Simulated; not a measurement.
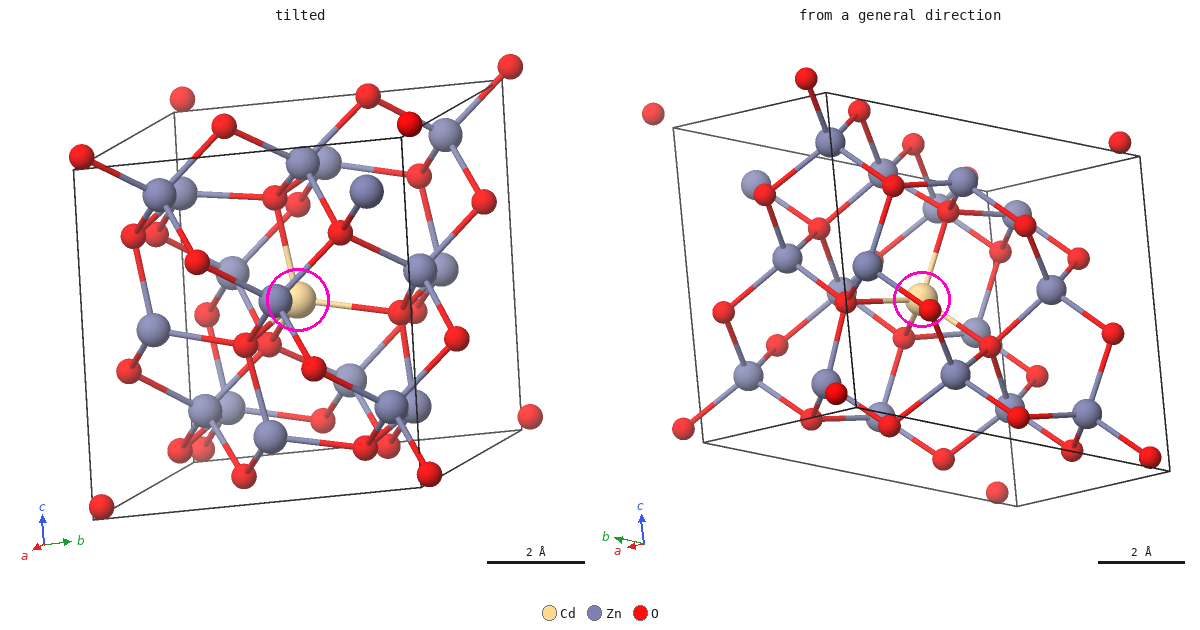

Drawn in the ball-and-stick manner and seen slightly off an axis and from a general direction. The lines enclose the supercell; boundary atoms appear with their images. The host is ZnO, in a cell of 36 sites, and the cell is neutral. A ring marks the defect's site.

Spot the defect.

Cadmium on a zinc site (a substitutional impurity). It is bonded to four O in a tetrahedral arrangement at about 2.2 Å.

The atoms were relaxed in the host's cell with DFT PBE, scalar-relativistic, plane waves, PAW.

Cost: the PBE relaxation behind this (36 atoms in its input) took 30 s on 8 threads of Arm Neoverse V1, with a peak memory of 1.3 GiB. The machine was shared, so the time is rough. The program was a development build.
